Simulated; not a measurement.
The coordinates of a crystal:

```
Mg
1.0
     5.46491    0.00000    0.00000
    -2.73246    4.73275    0.00000
     0.00000    0.00000    5.03000
Mg
4
Cartesian
  3.6131 0.0000 2.5150
  0.9259 1.6037 2.5150
  -1.8066 3.1291 2.5150
  0.0000 0.0000 0.0000
```

> Work out the structure from the coordinates.

The element is magnesium. Space group P-62m (No. 189), lattice primitive hexagonal. The cell holds four atoms. Mg takes two kinds of site: 3g with eight Mg at 3.12 to 3.21 Å; 1a with six Mg at 3.12 Å. The bonds build a three-dimensional framework.

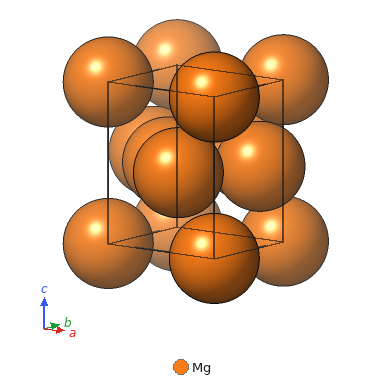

The image is a space-filling drawing of a crystal, viewed slightly off an axis. The conventional unit cell is outlined; an atom on or near a face, edge or corner is repeated at each equivalent position.

The cell started as a structure based on an entry of the Materials Project. Earlier steps of the study may have refined or changed the cell and positions. An electronic-structure calculation with the program was run on it.

The PBE single point behind this (4 atoms in its input) took 1.6 s (wall time) on 2 threads of Intel Xeon Platinum 8488C (Sapphire Rapids), with a peak memory of 0.39 GiB. The host was shared, and the program was a development build.
